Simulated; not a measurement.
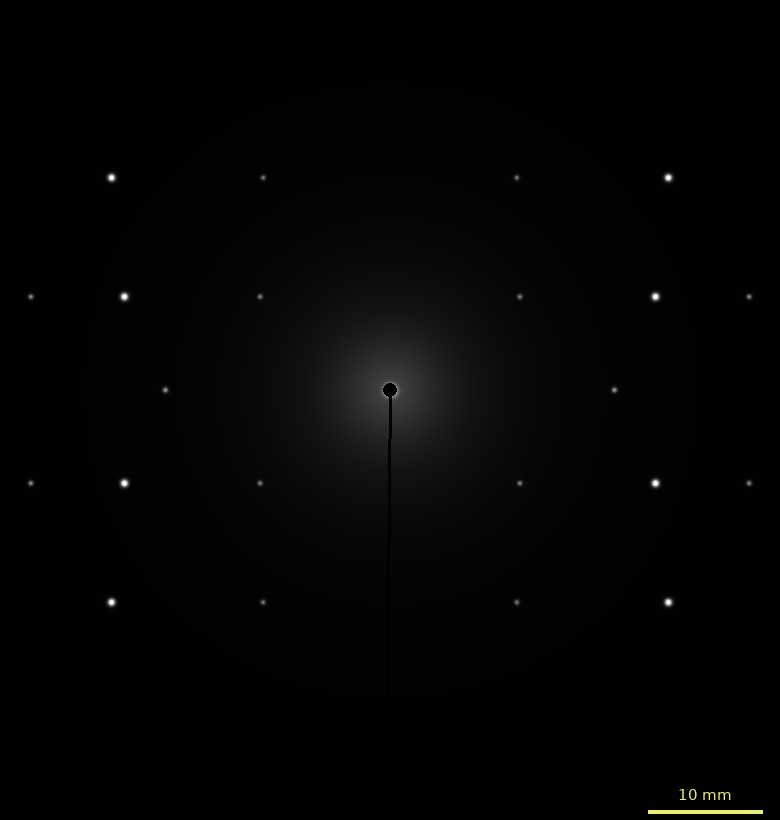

Simulated X-ray rotation photograph: Co Kα radiation (λ = 1.7902 Å), cylindrical film of radius 30.0 mm unrolled, rotation axis vertical and normal to the beam, kinematic intensities without Lorentz or polarisation factors, the film spanning ±63° about the beam; spots down to d = 1.74 Å.

What lattice repeat along the rotation axis do the layer lines give?

Answer. The first layer line lies 8.3 mm from the equator, so tan ν = 0.275, sin ν = 0.265 and the period is λ/sin ν = 6.75 Å. Further lines follow at 18.8 mm.

The crystal is MnPt3, space group Pm-3m (No. 221), a = 3.897 Å. Structure: the input geometry of an electronic-structure calculation (not necessarily at equilibrium).

About which axis was it rotated?

Answer. About [111] (or an equivalent direction), whose length in the conventional cell is 6.750 Å.

Run time: the calculation behind this (8 atoms in its input) took 25 s on 2 threads (processor not recorded). The program was a development build.
